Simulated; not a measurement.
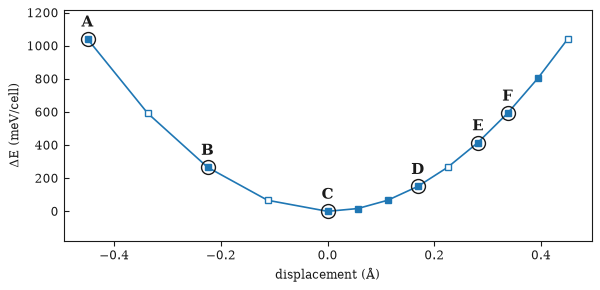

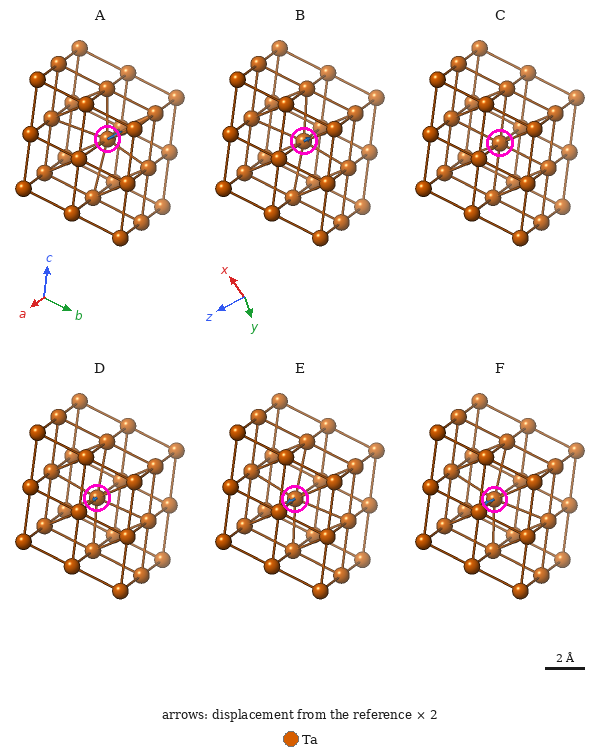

Energy scan for a crystal of Ta (Im-3m), in which a Ta atom (one in each cell of 8 atoms) is moved along Cartesian [0 0 1], all else fixed. The lettered frames are marked on the plot. Hollow markers are points alike by symmetry, not computed again. The picture is a ball-and-stick view of the cell of the calculation, seen slightly off an axis. The ringed atoms are those of the scanned coordinate. Blue arrows: displacements from the reference.

Theory: DFT PBE, scalar-relativistic, plane waves, PAW. Settings: plane-wave cutoff 420 eV; k-point mesh 10 × 10 × 10; occupations gaussian; smearing width 0.15 eV; no spin polarisation. Energies (free energies at the smearing named) are counted from the cell as listed in its source, which wasn't relaxed.

Describe the profile.

Answer. The lowest computed point lies at the displacement 0.00 Å (0 meV/cell). The curvature at zero is about 11 eV/Å². The well is symmetric. At the highest point the shortest interatomic distance is 2.63 Å, against 2.86 Å in the reference. The distortion takes the space group from Im-3m to I4mm.

Timing: 9 of the runs behind this (PBE single point; inputs of 8 atoms) needed 13 to 39 s of wall time each (median 28 s), on 2 threads of Intel Xeon Platinum 8259CL (Skylake/Cascade Lake). Launch command: `dft run input.yaml --threads 2 --pin off --max-ram 5120MiB --backend cpu --events-out ev --progress --plain --runs-dir out`. The hosts were shared, and the program was a development build.
